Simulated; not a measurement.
System: vacancy (removed N) in AlN.

The given structure:
```yaml
crystal:
  lattice:
    - [0.00000, 2.20160, 2.20160]
    - [2.20160, 0.00000, 2.20160]
    - [2.20160, 2.20160, 0.00000]
  atoms:
    - { symbol: Al, position: [0.00000, 0.00000, 0.00000] }
    - { symbol: N, position: [0.75000, 0.75000, 0.75000] }
```

Calculation: charge states of a point defect in a periodic supercell, each relaxed, energies over the elements' standard states with the Fermi level at the host's valence band top, point-charge and potential alignment terms added, no band filling term, levels over that top; plane waves with PAW datasets; energies extrapolated to zero smearing. Level: PBE, allowed.

- host atoms in supercell: 16
- wave cutoff: 420 eV
- k mesh: 2×2×2
- occupations: Gaussian
- smearing width: 0.01 eV
- k shift: (0, 0, 0) (mesh steps)
- start displacement: 0 Å
- defect kind: vacancy
- removed element: N
- added element: none
- defect place: (0.75, 0.75, 0.75) (fraction of the host cell vector)
- host gap: 3.312 eV
- static dielectric xx yy zz: (8.66, 8.66, 8.66)

Predict the formation energy of each charge state against the Fermi level.

The stable charge changes at 2.22 eV (+1/0) above the valence band top. Of the charges run, the lowest is +1 at the valence band top, +1 at mid-gap and 0 at the conduction band bottom, 3.31 eV higher. With the Fermi level at mid-gap the formation energy is 4.2 eV against the elements' standard states.

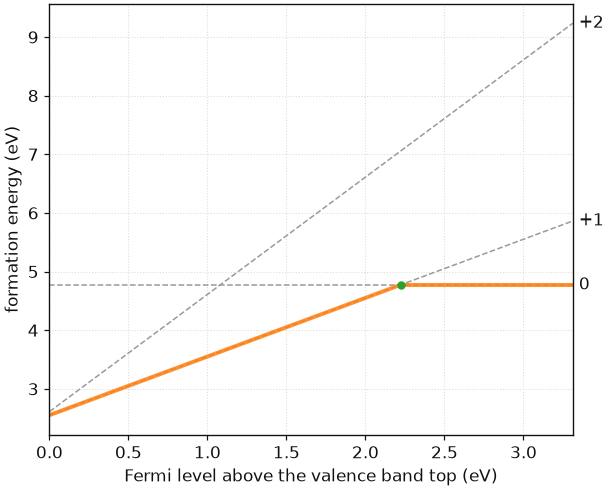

The thick line follows the lowest charge state; the axis spans the host's computed gap.

Note: charged cell in a neutralising background; coarse k mesh; fractional moment from partly filled bands; narrow smearing for a metal; potential alignment in doubt; small supercell; symmetry that the supercell leaves at the site kept.

Wall-clock times: PBE single point (16 atoms), 0.45 s; PBE relaxation (3 runs, 15 atoms), 2.5 to 5.6 s each. They ran on 4 threads of Arm Neoverse V2. Launch command: `dft run input.yaml --threads 4 --pin off --max-ram 8192MiB --backend cpu --events-out ev --progress --plain --runs-dir out`. This isn't a like-for-like benchmark. The machines were shared, and the program was a development build.
